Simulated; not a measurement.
# Run report: K₂PdBr₄, single-point calculation

- system: K₂PdBr₄ (P4/mmm, 7 atoms in the cell)
- method: DFT, PBE, plane waves, PAW, no spin polarisation

The structure derives from an entry of the Crystallography Open Database. The geometry comes from this level: r2SCAN (a point of a series of volumes). It belongs to a series of runs on one base structure; here: volume -8%. Figures and captions count atoms from 1; the log counts them from 0 in places.

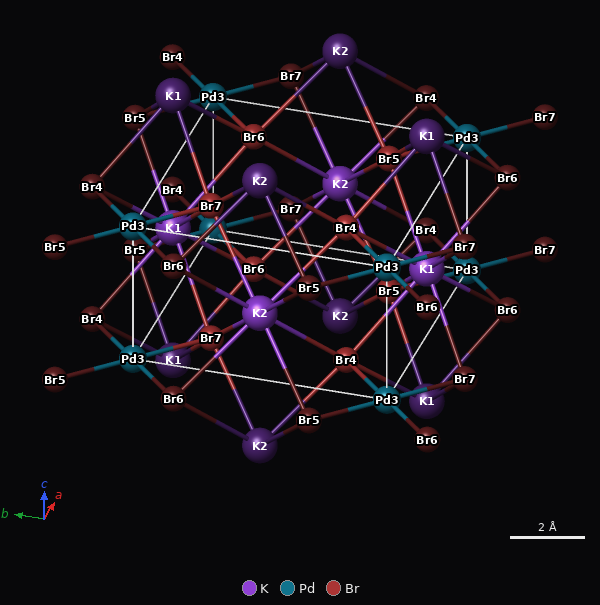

*The structure (ball-and-stick view of the cell of the calculation, seen at an oblique angle; neighbours outside the cell are drawn fainter; atoms are numbered from 1 in the order of the input). An atom can appear more than once, as a periodic image.*

## Summary

```json
{"quantity": "outcome", "value": "converged"}
{"quantity": "space group (tolerance 0.01 Å)", "value": "P4/mmm (123)"}
{"quantity": "electrons treated", "value": "64"}
{"quantity": "free energy", "value": "−21186.9813 eV"}
{"quantity": "Fermi energy", "value": "4.018 eV"}
{"quantity": "gap on the k-point mesh", "value": "1.25 eV"}
{"quantity": "pressure", "value": "4.15 GPa"}
{"quantity": "largest force (length of the vector)", "value": "0.795 eV/Å"}
{"quantity": "hardware", "value": "2 threads of Arm Neoverse V2, 24 GiB of memory available, shared host"}
{"quantity": "wall time", "value": "0.85 s (CPU time 1.6 s)"}
{"quantity": "peak memory", "value": "0.34 GiB"}
```

The program warns: the cutoff is below the recommended one. So coarse a mesh can miss the band edges, so the true gap of this method can be much smaller, or zero. The k-point mesh is coarse for a cell of this size, so the results may not be converged.

## Input
```yaml
crystal:
  lattice:
    - [7.2398420815, 0.0, 0.0]
    - [0.0, 7.2398420815, 0.0]
    - [0.0, 0.0, 4.1856422935]
  atoms:
    - { symbol: K, position: [0.5, 0.0, 0.5] }
    - { symbol: K, position: [0.0, 0.5, 0.5] }
    - { symbol: Pd, position: [0.0, 0.0, 0.0] }
    - { symbol: Br, position: [0.2335964606, 0.2335964606, 0.0] }
    - { symbol: Br, position: [0.7664035394, 0.2335964606, 0.0] }
    - { symbol: Br, position: [0.7664035394, 0.7664035394, 0.0] }
    - { symbol: Br, position: [0.2335964606, 0.7664035394, 0.0] }
kpoints:
  mp_grid: { grid: [2, 2, 2] }
hamiltonian:
  xc: pbe
scf:
  occupations: { method: fermi_dirac, width: 0.02 }
  n_extra_bands: 5
output:
  forces: true
  stress: true
  eigenvalues: true
basis:
  ecutwfc: 260
```

Launch command:
```bash
dft run input.yaml --threads 2 --pin off --max-ram 3686MiB --backend cpu --events-out ev --progress --plain --runs-dir out
```

## What the program printed
```
Warning: basis.ecutwfc = 260 eV is below the records' recommended 420 eV, and the density's cutoff is lower with it unless basis.ecutrho_ratio is high enough to keep the records' density cutoff: compare with a run at a higher cutoff
scf.n_extra_bands = 5 over 32 filled bands (N_el = 64.0): the run solves 37 bands
Engine: dft, aarch64-unknown-linux-gnu
Pseudopotentials: kind: paw
Pseudopotential: K, paw, valence charge 9, recommended cutoff 420 eV (normal), K.paw
Pseudopotential: Pd, paw, valence charge 18, recommended cutoff 420 eV (normal), Pd.paw
Pseudopotential: Br, paw, valence charge 7, recommended cutoff 420 eV (normal), Br.paw
Functional definition: PBE
  parameter kappa = 0.804
  parameter beta = 0.06672455060314922
  exchange = pbe_x(kappa = kappa, mu = beta*pi^2/3)
  correlation = pbe_c(beta = beta)
Crystal: 7 atoms, lattice volume = 219.392 Å³
Basis set: ecut = 260 eV, 2079 PW (Γ), exchange–correlation on 80×80×48 points (8 copies of the dense FFT grid, shifted against one another)
Bands: 37, of which v1, the nominal top of the filled ones, is band 32 counted from 1 (31 counted from 0)
Symmetry: 16 space group operations
Space group: P4/mmm (ITA 123), of the structure as read, at distance tolerance 6.0e-5 Å
k-points: 6 of 8
Non-local potential: K, projectors of the file, l = 0: 3, l = 1: 2, l = 2: 2
Non-local potential: Pd, projectors of the file, l = 0: 2, l = 1: 2, l = 2: 2, l = 3: 1
Non-local potential: Br, projectors of the file, l = 0: 2, l = 1: 2, l = 2: 2
PAW form: soft (Blöchl's): semilocal exchange-correlation on the pseudo side does not see the compensation charge
PAW one-centre angular grid: K, 110 points (default); XC on 64 Gauss nodes
PAW one-centre angular grid: Pd, 590 points (default); XC on 64 Gauss nodes
PAW one-centre angular grid: Br, 110 points (default); XC on 64 Gauss nodes
Initial density: superposition of atomic densities (neutral atoms: chi_scale 0, normalization atom), corrected by the library's trained network
Initial wavefunctions: pseudopotential atomic-orbital guess
Functional: x = pbe(κ = 0.804, μ = 0.2195149727645171), c = pbe(β = 0.06672455060314922)
SCF iter   1: F=—  HF=-21187.009589 eV  |F-HF|=—  |Δ(HF+E_count)|=         —  Δρ=1.12e-2  dr2=1.16e-1  ethr=1.77e-3  ⟨swp⟩=9.8  Hψ=1053  notcnv=0
preconditioner: auto → Resta (q_TF=auto, 2.222 Å⁻¹)  ε∞=3.5  [insulator: Δε(μ)=1.272 eV  Ē_g=11.332 eV  σ=0.020 eV  W_gap=1.00  n_scr=38 (ndim 8)  ℏωp=18.1 eV  f_vac=0.116  D(μ)=0.00/eV (n_scr^D=0)  ε∞_Penn≈3.5]
SCF iter   2: F=—  HF=-21186.987093 eV  |F-HF|=—  |Δ(HF+E_count)|=   2.25e-2  Δρ=4.92e-3  dr2=5.78e-2  ethr=1.82e-4  ⟨swp⟩=2.2  Hψ=487  notcnv=0  defer=4
SCF iter   3: F=—  HF=-21186.980711 eV  |F-HF|=—  |Δ(HF+E_count)|=   6.38e-3  Δρ=2.59e-3  dr2=4.16e-3  ethr=9.02e-5  ⟨swp⟩=2.2  Hψ=331  notcnv=0  defer=6
SCF iter   4: F=—  HF=-21186.980977 eV  |F-HF|=—  |Δ(HF+E_count)|=   2.66e-4  Δρ=6.78e-4  dr2=3.98e-4  ethr=6.50e-6  ⟨swp⟩=2.0  Hψ=438  notcnv=0  defer=6
SCF iter   5: F=—  HF=-21186.981064 eV  |F-HF|=—  |Δ(HF+E_count)|=   8.68e-5  Δρ=9.05e-5  dr2=2.04e-5  ethr=6.22e-7  ⟨swp⟩=2.0  Hψ=411  notcnv=0  defer=6
SCF iter   6: F=—  HF=-21186.981270 eV  |F-HF|=—  |Δ(HF+E_count)|=   2.06e-4  Δρ=1.44e-5  dr2=1.04e-6  ethr=3.19e-8  ⟨swp⟩=2.0  Hψ=310  notcnv=0  defer=6
SCF iter   7: F=-21186.981271 eV  HF=-21186.981271 eV  |F-HF|=2.53e-8  |Δ(HF+E_count)|=   8.27e-7  Δρ=2.96e-6  dr2=3.30e-8  ethr=1.56e-10  ⟨swp⟩=9.0  Hψ=1097  notcnv=0
SCF 1 converged in 7 iterations: F = -21186.981271 eV  dr2 = 3.30e-8
  greatest PAW one-centre occupation: 1.008 electrons in one spin orbital (limit 2), on the Pd atom at site 2 (counted from 0), in its partial waves of l = 1
SCF converged after 7 iterations
Free energy (F): -21186.981271 eV
Harris-Foulkes:  -21186.981271 eV  (|F-HF|=2.53e-8)
Internal energy: -21186.981271 eV  (E = F + TS)
E sigma→0 (E₀):  -21186.981271 eV
Fermi energy:    4.018336 eV
--- Per-component energies (eV) ---
  E_band       = -682.594001
  E_kinetic    = 1570.474103
  E_local      = -6544.824262  (includes V_loc(G=0)·N_el)
  E_nonlocal   = 516.834981
  E_hartree    = 2585.206415
  E_xc         = -1501.259942
  E_vxc        = -961.408575  (∫ρ·V_xc dr)
  E_paw        = -14299.507641  (= ΣΔE_a)
  E_vpaw       = -434.083893  (= ΣTr[D̂ρ^β])
  E_aug_tail   = 0.003262  (compensation charges beyond the density's cutoff)
  E_ewald      = -3513.908187
  E_smearing   = -0.000000  (= −TS)
  E_closure    = -0.000000  (closes the sum)
  Σ components = -21186.981271   (vs F -21186.981271, Δ=0.00e0)
--- Forces (eV/Å), atoms counted from 1 ---
  atom   1  K     -0.00000000    -0.00000000     0.00000000
  atom   2  K     -0.00000000    -0.00000000     0.00000000
  atom   3  Pd    -0.00000000    -0.00000000     0.00000000
  atom   4  Br     0.56220120     0.56220120     0.00000000
  atom   5  Br    -0.56220120     0.56220120     0.00000000
  atom   6  Br    -0.56220120    -0.56220120     0.00000000
  atom   7  Br     0.56220120    -0.56220120     0.00000000
  max |Σ_I F_I| component: 3.33e-16 eV/Å
--- Stress (GPa, compression-positive) ---
        4.516213       0.000000       0.000000
        0.000000       4.516213       0.000000
        0.000000       0.000000       3.408851
  P = ⅓ Tr σ = 4.1471 GPa (41.471 kbar)
--- Band table (eV; the first three rows and the last of 6) ---
  k-point 0: bands = ["-80.4381", "-46.3792", "-46.3792", "-45.4289", "-25.3061", "-25.3044", "-10.9105", "-10.5345", "-10.5345", "-10.2554", "-8.8149", "-8.8149", "-8.7520", "-8.7406", "-8.6407", "-8.6407", "-1.0741", "-0.7238", "-0.6578", "0.4948", "0.4948", "1.0489", "1.0489", "1.7702", "2.3523", "2.3527", "2.4890", "2.4979", "2.4979", "2.9270", "3.2932", "3.2932", "5.7311", "7.2910", "8.4027", "10.0092", "10.0797"]
  k-point 1: bands = ["-80.4381", "-46.3816", "-46.3816", "-45.4264", "-25.2985", "-25.2976", "-10.9620", "-10.3460", "-10.3460", "-10.1789", "-8.8999", "-8.8153", "-8.8153", "-8.7848", "-8.7848", "-8.6816", "-0.9153", "-0.6136", "-0.4119", "0.4394", "0.4879", "0.4879", "0.5433", "0.5433", "1.5281", "2.4604", "2.4604", "2.5715", "2.9399", "2.9399", "3.0790", "3.1176", "5.7967", "7.4651", "9.4498", "9.4981", "10.3238"]
  k-point 2: bands = ["-80.4381", "-46.3796", "-46.3764", "-45.4310", "-25.3052", "-25.3052", "-10.9010", "-10.5375", "-10.4247", "-10.3815", "-8.7469", "-8.7469", "-8.7452", "-8.7344", "-8.7341", "-8.7016", "-0.8404", "-0.8193", "-0.3718", "0.2710", "1.0232", "1.0593", "1.0864", "1.3997", "1.7768", "2.3561", "2.3866", "2.5277", "2.5458", "2.6663", "3.2510", "3.3867", "5.3298", "8.5012", "8.5437", "9.6221", "10.0007"]
  k-point 5: bands = ["-80.4379", "-46.3687", "-46.3687", "-45.4132", "-25.2973", "-25.2973", "-10.7016", "-10.4318", "-10.4318", "-10.3130", "-8.8153", "-8.8128", "-8.7810", "-8.7775", "-8.7404", "-8.7404", "-0.9656", "-0.3989", "-0.2591", "0.3763", "0.3763", "0.9218", "1.0384", "1.0384", "1.4617", "1.8294", "1.8294", "2.0171", "2.8653", "2.8653", "3.0002", "3.2378", "4.8484", "8.4818", "10.1229", "10.5402", "10.5402"]
```

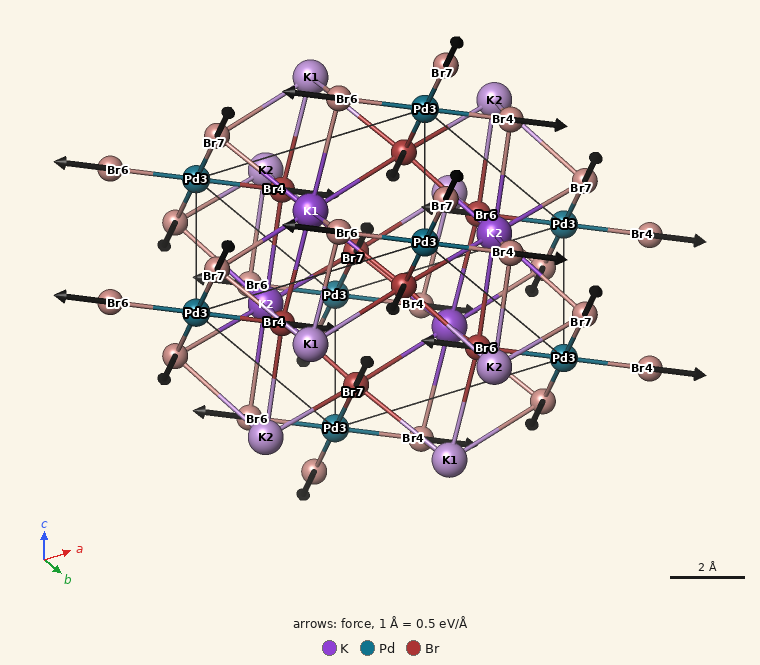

*Forces on the atoms as black arrows (ball-and-stick view of the cell of the calculation, seen at an oblique angle; neighbours outside the cell are drawn fainter; atoms are numbered from 1 in the order of the input).*

The largest act on all 4 Br atoms (0.80 eV/Å). 

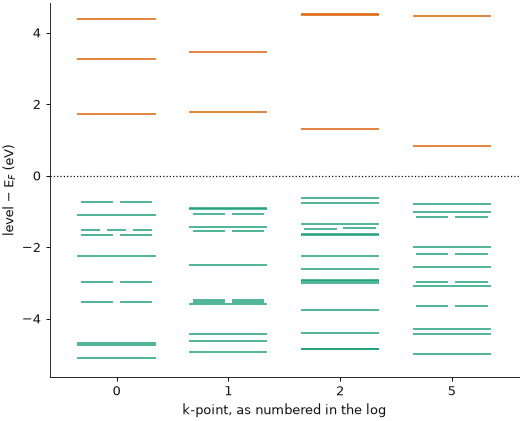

*Kohn–Sham levels near the Fermi level (dotted) at the few k-points that the log prints; levels within 0.02 eV of each other stand side by side.*

Among these points the highest filled and lowest empty levels are 1.46 eV apart; the gap on the full mesh, 1.25 eV, has an edge at a point that isn't printed.
